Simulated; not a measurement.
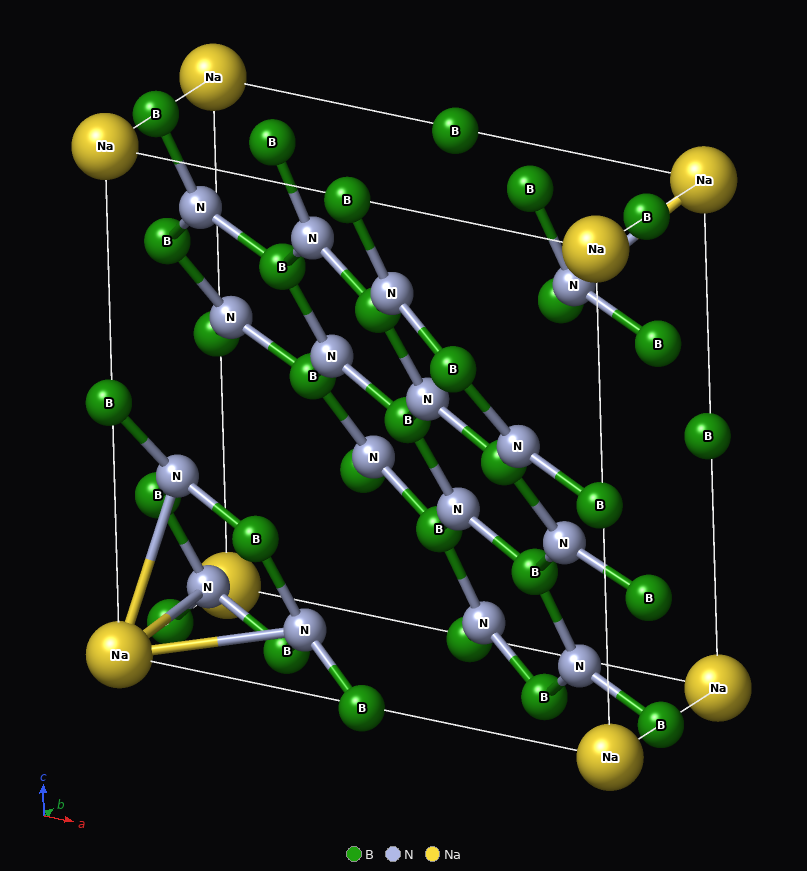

The structure above is drawn in ball-and-stick style and viewed slightly off an axis. Lines trace the edges of the simulation cell. Cell: a = 6.660 Å, b = 6.660 Å, c = 6.660 Å, α = 97.63°, β = 97.63°, γ = 97.63°.

Caption:

The compound is NaB$_{16}$N$_{16}$. With Z = 1, the cell contains 1 Na, 16 B, 16 N.

The structure was taken from a structure listed in the Materials Project, repeated into a supercell with a point defect put in. Later steps of the study changed the cell or its atoms. The program was used for an electronic-structure calculation on it.

The PBE+D3(BJ) path search behind this (33 atoms in its input) took 1.7 min of wall time on 4 threads of AMD EPYC 9R45 (Zen 5), with a peak memory of 1.5 GiB. The host was shared, so the time is rough. The program was a development build.
